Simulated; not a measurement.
SnS

The calculation's input:

```
crystal:
  lattice:
    - [2.074, -5.74, 0.0]
    - [2.074, 5.74, 0.0]
    - [0.0, 0.0, 4.177]
  atoms:
    - { symbol: Sn, position: [0.88, 0.12, 0.25] }
    - { symbol: Sn, position: [0.12, 0.88, 0.75] }
    - { symbol: S, position: [0.651, 0.349, 0.25] }
    - { symbol: S, position: [0.349, 0.651, 0.75] }
basis:
  ecutwfc: 420
kpoints:
  mp_grid: { grid: [8, 8, 8] }
hamiltonian:
  xc: pbesol
scf:
  occupations: { method: gaussian, width: 0.02 }
output:
  forces: true
  stress: true
  eigenvalues: true
  write_density: true
  write_potential: true
  elf: true
  volumetric_format: npy
relax:
  adjacent_minimum: "off"
  f_tol: 0.005
  max_steps: 80
  cell: { stress_tol: 0.05 }
```

Launched as:

```sh
dft run input.yaml --threads 4 --pin off --max-ram 9216MiB --backend cpu --events-out ev --progress --plain --runs-dir out
```

Below, planes, directions and counts refer to the conventional cell (a = 4.04 Å, b = 11.30 Å, c = 4.04 Å, α = 90.00°, β = 90.00°, γ = 90.00°).

The fields are those of the relaxed geometry.

Space group Cmcm.

Method: DFT PBEsol, scalar-relativistic, plane waves, PAW.

> Predict the valence pseudo-density and electron localisation function between the atoms.

Sn–S (2.59 Å): ρ is about 0.42 e/Å³ halfway; the ELF peaks at about 0.85 in the valence shell of S, 0.8 Å from its nucleus, and is about 0.50 at the midpoint.

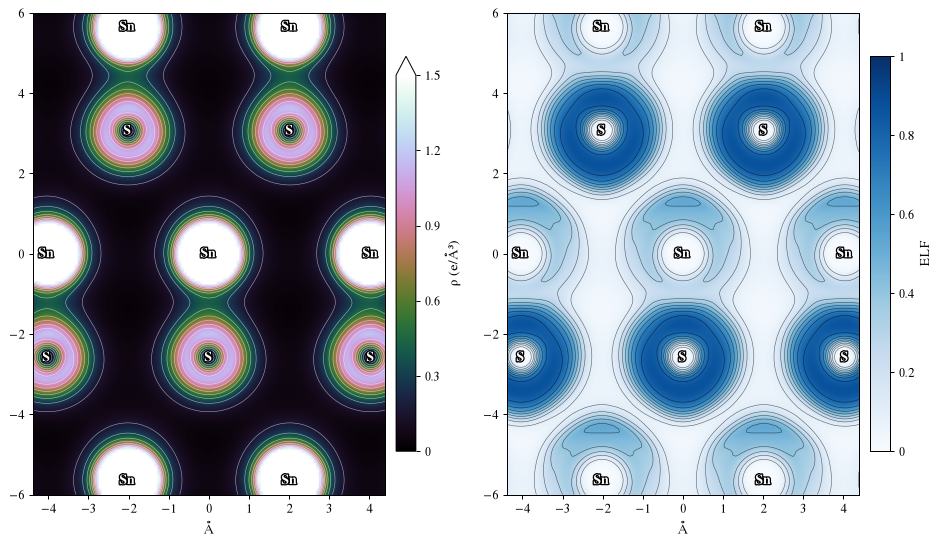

Computed valence pseudo-density and electron localisation function on the (001) plane of the conventional cell, in this order. 

Core electrons are frozen (PAW), and the valence fields are smoothed inside the atomic spheres.
